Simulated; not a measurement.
System: InSe, space group R3m (No. 160), 4 atoms in the primitive cell. The cell is scaled at fixed shape and fractional positions. At 29.24 Å³/atom, a = 4.000 Å, c = 25.320 Å (hexagonal axes). Method: LDA, built-in PAW, no spin polarisation, no spin-orbit coupling, 8×8×8 k mesh, 420 eV cutoff, Fermi-Dirac smearing of 0.05 eV.

At 29.24 Å³/atom the lowest conduction levels at the points plotted lie 0.22 eV (Z), 1.03 eV (F), 1.10 eV (L) and 1.56 eV (Γ) above the valence top at Z.

> How does each level move from 27.48 Å³/atom to 30.41 Å³/atom?

Z falls by 0.25 eV, F falls by 0.08 eV, L rises by 0.07 eV and Γ falls by 0.24 eV. Straight lines against ln V have slopes of −2.5 eV at Z, −0.8 eV at F, +0.6 eV at L and −2.4 eV at Γ. The lowest is the one at Z, over the whole range, so among these points the gap stays direct.

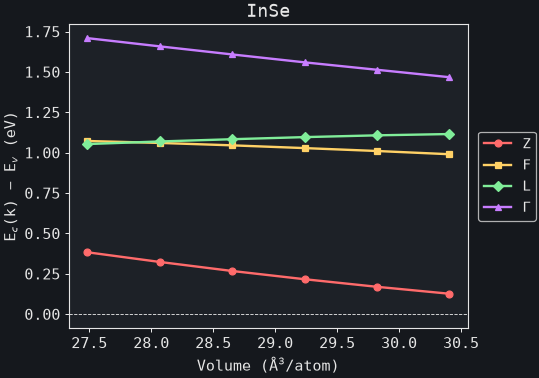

Lowest conduction level at each named k point, counted from the valence-band top at Z. In reduced coordinates of the cell that was run, Z is (0.5, 0.5, 0.5), F is (0.5, 0.5, 0) and L is (0.5, 0, 0).

| volume | Z (eV) | F (eV) | L (eV) | Γ (eV) | pressure (GPa) |
| --- | --- | --- | --- | --- | --- |
| 27.48 Å³/atom | 0.38 | 1.07 | 1.05 | 1.71 | 2.0 |
| 28.07 Å³/atom | 0.32 | 1.06 | 1.07 | 1.66 | 0.7 |
| 28.65 Å³/atom | 0.27 | 1.05 | 1.08 | 1.61 | −0.5 |
| 29.24 Å³/atom | 0.22 | 1.03 | 1.10 | 1.56 | −1.5 |
| 29.82 Å³/atom | 0.17 | 1.01 | 1.11 | 1.51 | −2.4 |
| 30.41 Å³/atom | 0.13 | 0.99 | 1.11 | 1.47 | −3.2 |

Spin-orbit coupling is left out, which matters for In and Se. The PAW data sets were made with another functional. LDA, GGA and most meta-GGA functionals understate gaps.

Wall-clock times with 4 atoms in the input: LDA single point (5 runs), 8.9 to 14 s each; LDA band structure, 33 s. They ran on 2 threads of Arm Neoverse V2. Launch command: `dft run input.yaml --threads 2 --pin off --max-ram 5632MiB --backend cpu --events-out ev --progress --plain --runs-dir out`. The times give a sense of scale, and aren't a controlled comparison. The hosts were shared, and the program was a development build.
